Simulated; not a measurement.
## Single-point calculation of C16HSi16 (part 1 of 3)

C16HSi16 (slab, 33 atoms in the cell), computed with DFT PBE+D3(BJ), scalar-relativistic, plane waves, PAW, PAW set soft_1, spin-polarised.

The structure derives from an entry of the Crystallography Open Database. Figures and captions count atoms from 1; the log counts them from 0 in places.

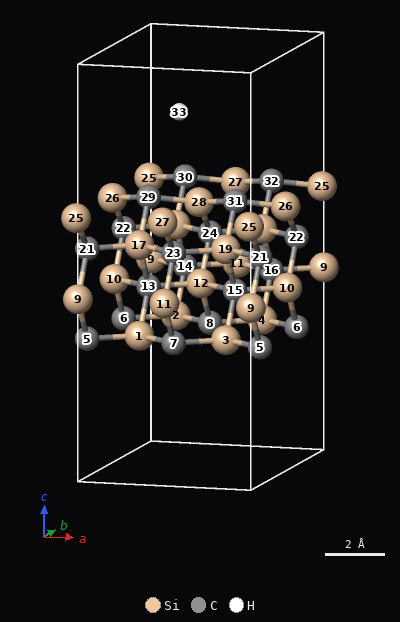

**Figure 1.** The structure (ball-and-stick view of the cell of the calculation, with the vacuum cut short, seen slightly off an axis; atoms are numbered from 1 in the order of the input). An atom can appear more than once, as a periodic image.

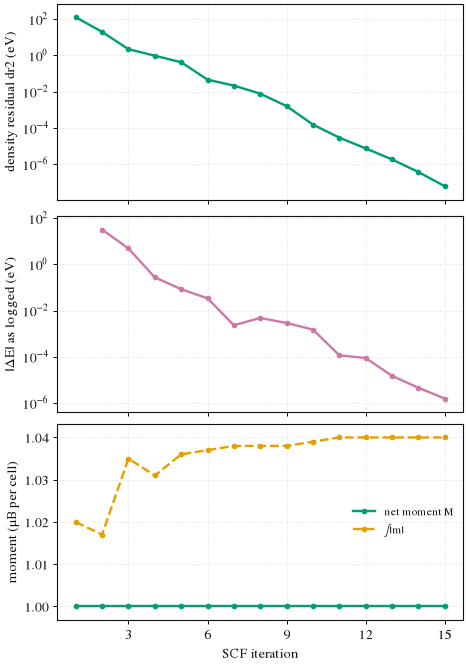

**Figure 2.** Convergence of the self-consistent field: density residual dr2, size of the energy change and magnetic moment against the SCF iteration. The residual falls at every step. The net moment stays at 1.0 μB per cell.

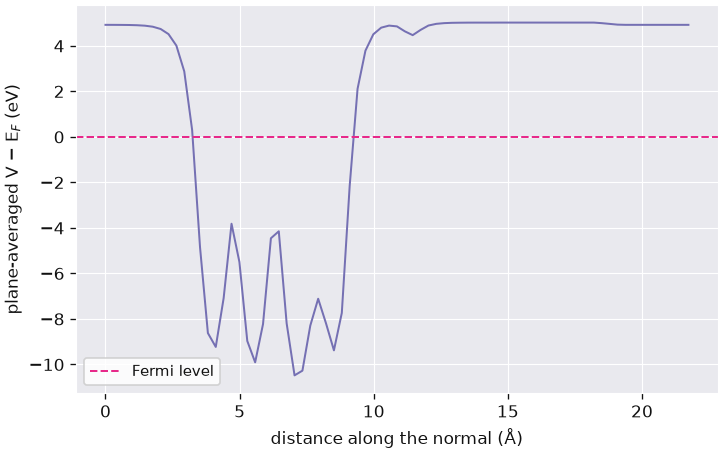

**Figure 3.** Plane average of the electrostatic potential energy of an electron across the cell, from the Fermi level. The vacuum level lies 5.02 eV above the Fermi level on the upper side and 4.92 eV on the lower.

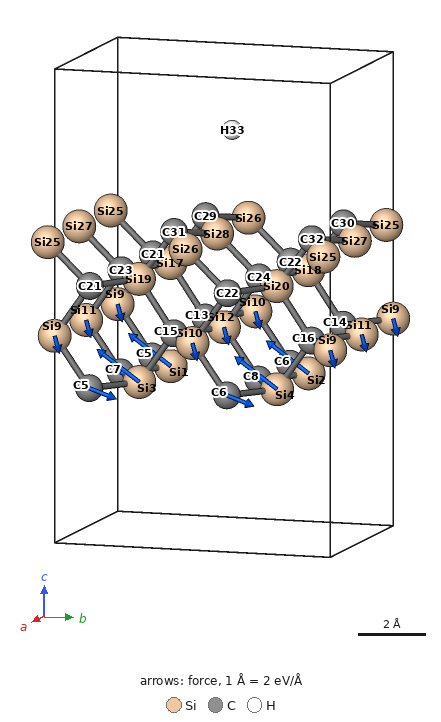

**Figure 4.** Forces on the atoms as blue arrows (ball-and-stick view of the cell of the calculation, with the vacuum cut short, seen slightly off an axis; atoms are numbered from 1 in the order of the input); the smallest are left out. The largest act on Si1, Si2, Si3, Si4 (3.30 eV/Å); C5, C6, C7, C8 (1.86 eV/Å); Si10, Si11, Si12 (1.16 eV/Å); Si9 (1.15 eV/Å). The geometry is not a stationary point of this energy.

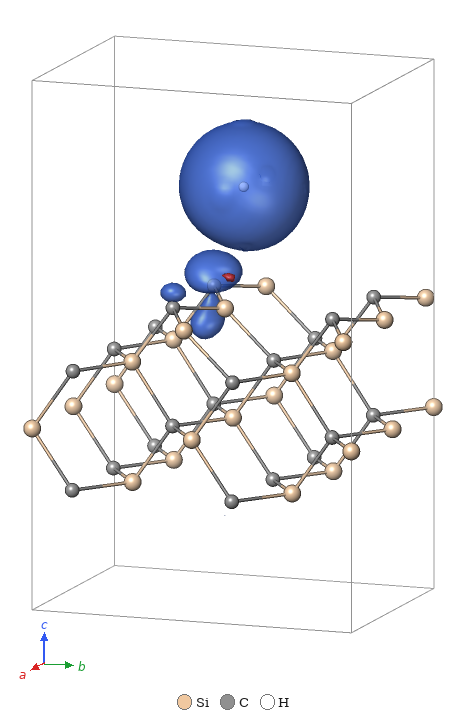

**Figure 5.** Isosurfaces of the spin density at +0.004 (blue) and −0.004 e/Å³ (red), seen slightly off an axis. Sticks mark near contacts. The largest spin moments sit on H: +0.9 μB in one cell of 33 atoms: a single local moment. The cell of the calculation (33 atoms) carries 1.0 μB net. The plotted fields are those of the smooth pseudo-waves, so they aren't physical inside the PAW spheres.

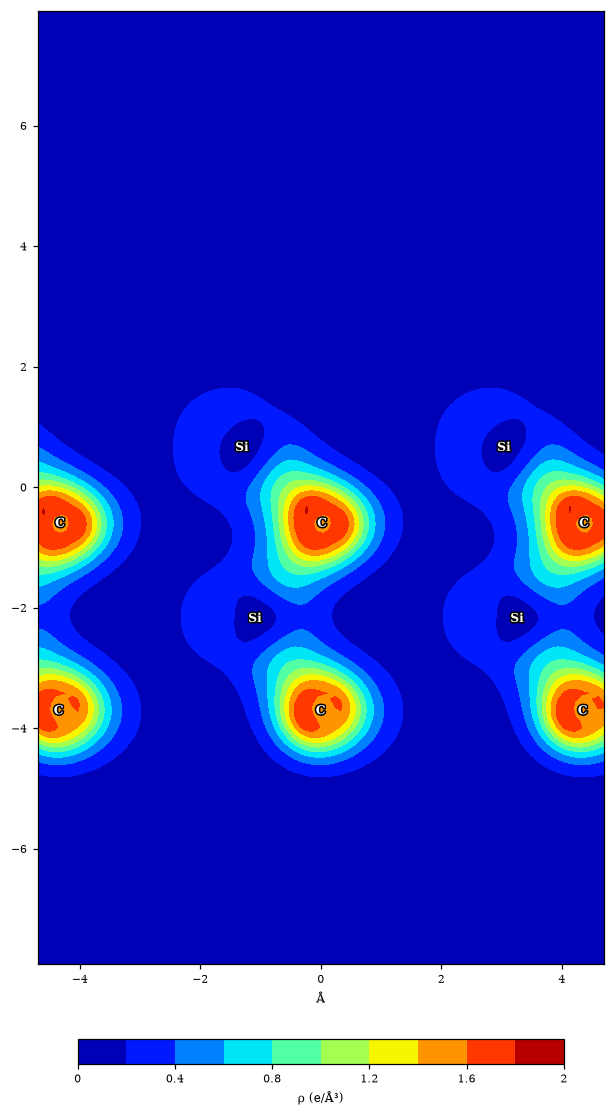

**Figure 6.** Valence electron density on the (100) plane of the calculation cell, a cut from vacuum to vacuum. The section cuts through C and Si sites. Si–C (1.83 Å): ρ is about 0.94 e/Å³ halfway. Si–C (1.88 Å): ρ is about 0.83 e/Å³ halfway. Si–C (1.93 Å): ρ at the midpoint is about 0.81 e/Å³. The density dies away to nearly zero in the vacuum.

These pictures come from the run below.

## Input file
```yaml
crystal:
  lattice:
    - [6.1500408254, 0.0, 0.0]
    - [0.0, 8.6974711445, 0.0]
    - [0.0, 0.0, 22.0240399528]
  atoms:
    - { symbol: Si, position: [0.25, 0.25, 0.1816197214] }
    - { symbol: Si, position: [0.25, 0.75, 0.1816197214] }
    - { symbol: Si, position: [0.75, 0.25, 0.1816197214] }
    - { symbol: Si, position: [0.75, 0.75, 0.1816197214] }
    - { symbol: C, position: [0.0, 0.125, 0.1816197214] }
    - { symbol: C, position: [0.0, 0.625, 0.1816197214] }
    - { symbol: C, position: [0.5, 0.125, 0.1816197214] }
    - { symbol: C, position: [0.5, 0.625, 0.1816197214] }
    - { symbol: Si, position: [0.0, 0.0, 0.2514302652] }
    - { symbol: Si, position: [0.0, 0.5, 0.2514302652] }
    - { symbol: Si, position: [0.5, 0.0, 0.2514302652] }
    - { symbol: Si, position: [0.5, 0.5, 0.2514302652] }
    - { symbol: C, position: [0.25, 0.375, 0.2514302652] }
    - { symbol: C, position: [0.25, 0.875, 0.2514302652] }
    - { symbol: C, position: [0.75, 0.375, 0.2514302652] }
    - { symbol: C, position: [0.75, 0.875, 0.2514302652] }
    - { symbol: Si, position: [0.25, 0.2487676401, 0.3241346089] }
    - { symbol: Si, position: [0.25, 0.7487676401, 0.3241346089] }
    - { symbol: Si, position: [0.75, 0.2487676401, 0.3241346089] }
    - { symbol: Si, position: [0.75, 0.7487676401, 0.3241346089] }
    - { symbol: C, position: [0.0, 0.1276672686, 0.3228359847] }
    - { symbol: C, position: [0.0, 0.6276672686, 0.3228359847] }
    - { symbol: C, position: [0.5, 0.1276672686, 0.3228359847] }
    - { symbol: C, position: [0.5, 0.6276672686, 0.3228359847] }
    - { symbol: Si, position: [0.0, 0.9750565934, 0.3803269229] }
    - { symbol: Si, position: [0.0, 0.4750565934, 0.3803269229] }
    - { symbol: Si, position: [0.5, 0.9750565934, 0.3803269229] }
    - { symbol: Si, position: [0.5, 0.4750565934, 0.3803269229] }
    - { symbol: C, position: [0.25, 0.3762727029, 0.3915739334] }
    - { symbol: C, position: [0.25, 0.8762727029, 0.3915739334] }
    - { symbol: C, position: [0.75, 0.3762727029, 0.3915739334] }
    - { symbol: C, position: [0.75, 0.8762727029, 0.3915739334] }
    - { symbol: H, position: [0.375, 0.5012727029, 0.5187077383], spin: 1.0 }
basis:
  ecutwfc: 420
kpoints:
  mp_grid: { grid: [5, 3, 1] }
hamiltonian:
  xc: pbe
  pseudopotentials: { kind: paw, paw: { folder: soft_1 } }
  dispersion: d3bj
scf:
  occupations: { method: gaussian, width: 0.05 }
output:
  forces: true
  eigenvalues: true
  populations: true
  write_density: true
  write_potential: true
  elf: true
  volumetric_format: npy
magnetization:
  spin_polarized: true
efield:
  axis: 3
  dipole_correction: true
  ramp_width: 0.04
```

Command:
```bash
dft run input.yaml --threads 4 --pin off --max-ram 12288MiB --backend cpu --events-out ev --progress --plain --runs-dir out
```

## What the program printed
```
Engine: dft, aarch64-unknown-linux-gnu
Pseudopotentials: kind: paw
Pseudopotential: Si, paw, valence charge 4, recommended cutoff 420 eV (normal), [file]
Pseudopotential: C, paw, valence charge 4, recommended cutoff 420 eV (normal), [file]
Pseudopotential: H, paw, valence charge 1, recommended cutoff 420 eV (normal), [file]
Functional definition: PBE
  parameter kappa = 0.804
  parameter beta = 0.06672455060314922
  exchange = pbe_x(kappa = kappa, mu = beta*pi^2/3)
  correlation = pbe_c(beta = beta)
Crystal: 33 atoms, lattice volume = 1178.062 Å³
Basis set: ecut = 420 eV, 23025 PW (Γ), exchange–correlation on 90×120×300 points (8 copies of the dense FFT grid, shifted against one another)
Bands: 98, of which v1, the nominal top of the filled ones, is band 65 counted from 1 (64 counted from 0)
Symmetry: 1 space group operations
k-points: 8 of 15 (time reversal used)
Non-local potential: Si, projectors of the file, l = 0: 2, l = 1: 2, l = 2: 1
Non-local potential: C, projectors of the file, l = 0: 2, l = 1: 2, l = 2: 1
Non-local potential: H, projectors of the file, l = 0: 2, l = 1: 1
PAW form: soft (Blöchl's): semilocal exchange-correlation on the pseudo side does not see the compensation charge
PAW one-centre angular grid: Si, 110 points (default); XC on 64 Gauss nodes
PAW one-centre angular grid: C, 110 points (default); XC on 64 Gauss nodes
PAW one-centre angular grid: H, 110 points (default); XC on 64 Gauss nodes
Starting moments: Σ|m| = 1 μB on 1 of 33 sites
Initial wavefunctions: pseudopotential atomic-orbital guess
Functional: x = pbe(κ = 0.804, μ = 0.2195149727645171), c = pbe(β = 0.06672455060314922)
```

Time and hardware: the PBE+D3(BJ) single point behind this (33 atoms in its input) took 2 min of wall time on 4 threads of Arm Neoverse V1, with a peak memory of 3.2 GiB. The host was shared, and the program was a development build.
